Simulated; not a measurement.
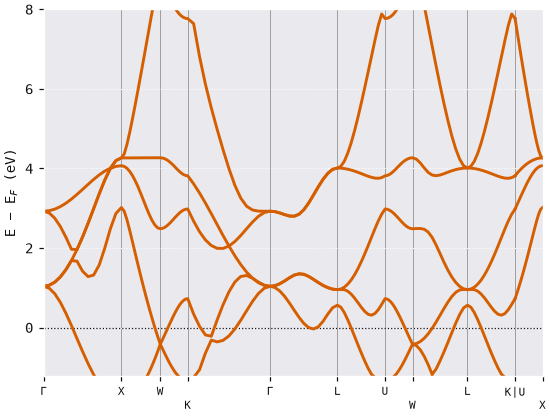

Band structure. Energies are counted from the Fermi level.

> Which Bravais lattice do the labels of the path belong to?

A face-centred cubic lattice: the path Γ–X–W–K–Γ–L–U–W–L–K|U–X runs through the special points of its Brillouin zone.

System: fcc Ti, space group Fm-3m, 1 atom in the primitive cell.

```cif
data_structure
_symmetry_space_group_name_H-M 'Fm-3m'
_symmetry_Int_Tables_number 225
_cell_length_a 4.0600
_cell_length_b 4.0600
_cell_length_c 4.0600
_cell_angle_alpha 90.000
_cell_angle_beta 90.000
_cell_angle_gamma 90.000
_cell_volume 66.92
loop_
_atom_site_label
_atom_site_type_symbol
_atom_site_symmetry_multiplicity
_atom_site_Wyckoff_symbol
_atom_site_fract_x
_atom_site_fract_y
_atom_site_fract_z
_atom_site_occupancy
Ti1 Ti 4 a 0.00000 0.00000 0.00000 1
```

Method: r2SCAN, built-in PAW, no spin polarisation, no spin-orbit coupling, 11×11×11 k mesh, 500 eV cutoff, Fermi-Dirac smearing of 0.05 eV.

> Metal, semiconductor or insulator?

A metal: bands cross the Fermi level along this path.

The PAW data sets were made with another functional. The k mesh is thin for a metal, so its Fermi level is uncertain. The cell is at 4 GPa in this functional. This isn't the form of Ti at room conditions, which is hcp. Bands are joined in order of energy, so crossings between the computed points show as kinks or gaps.

Timing: the r2SCAN band structure behind this needed 2.2 s (wall time) on 2 threads of Arm Neoverse V1, with a peak memory of 0.32 GiB. The command was `dft run input.yaml --threads 2 --pin off --max-ram 5632MiB --backend cpu --events-out ev --progress --plain --runs-dir out`. The host was shared, so the time is rough. The program was a development build.
